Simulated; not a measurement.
Take the following structure.

```
Gd Se
1.0
     5.77100    0.00000    0.00000
     0.00000    5.77100    0.00000
     0.00000    0.00000    5.77100
Gd Se
4 4
Direct
  0.00000 0.00000 0.00000
  0.00000 0.50000 0.50000
  0.50000 0.00000 0.50000
  0.50000 0.50000 0.00000
  0.00000 0.50000 0.00000
  0.00000 0.00000 0.50000
  0.50000 0.50000 0.50000
  0.50000 0.00000 0.00000
```

Q: Summarise the structure in words.

A: The stoichiometry is GdSe. The symmetry is that of Fm-3m (No. 225), on a face-centred cubic lattice. The structure is of the kind named rock salt (NaCl type). Counting shared atoms by their share gives 4 Gd, 4 Se, or 8 atoms. Each Gd is bonded to six Se in an octahedral arrangement at 2.89 Å. Se is coordinated by six Gd in an octahedral arrangement at 2.89 Å. The bonds build a three-dimensional framework.

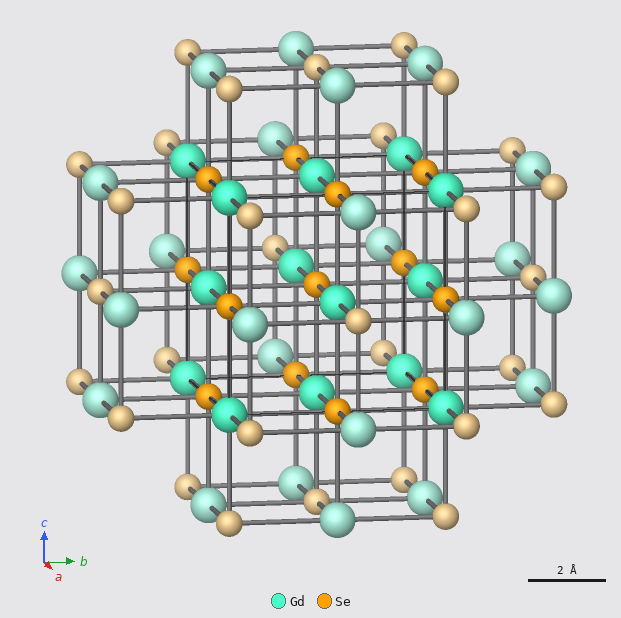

Crystal structure, ball-and-stick style, seen slightly off an axis. The conventional unit cell is outlined; an atom on or near a face, edge or corner is repeated at each equivalent position. Bonds that leave the box are completed with the atoms at their other ends, in fainter colours.

It goes back to a structure as deposited in the Crystallography Open Database. Earlier steps of the study may have refined or changed the cell and positions. A calculation with the program used it as input.

The run behind this (4 atoms in its input) needed 32 s on 2 threads of Arm Neoverse V2, with a peak memory of 0.83 GiB. The command was `dft run input.yaml --threads 2 --pin off --max-ram 6144MiB --backend cpu --events-out ev --progress --plain --runs-dir out`. The host was shared, so the time is rough. The program was a development build.
